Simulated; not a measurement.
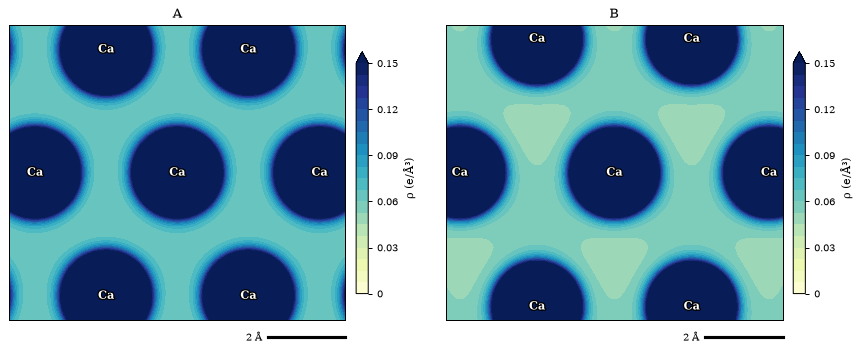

Ca. The valence electron density of two cells that differ in size and shape, on the (001) plane of each (indices in the axes of the calculation cell), at one length scale and on one colour scale: B has 41.1 Å³ an atom and A 36.3.

Space group P6₃/mmc.

All numbers below come from DFT PBEsol, scalar-relativistic, plane waves, PAW.

The density is the valence pseudo-density of a PAW calculation; it isn't the true density close to the nuclei.

Question: What changes from the larger cell to the smaller?

Answer: From the larger cell to the smaller, one Ca–Ca contact goes from 3.98 to 3.66 Å, and the density at its midpoint from 0.05 to 0.06 e/Å³, the ELF there from 0.40 to 0.25; the pressure goes from 0.0 to 2.5 GPa.

Timing: of two timed runs behind this (PBEsol single point; inputs of 2 atoms), the shorter took 5.3 s of wall time and the longer 6.3 s, on one thread of Arm Neoverse V2. The hosts were shared, so the times are rough. The program was a development build.
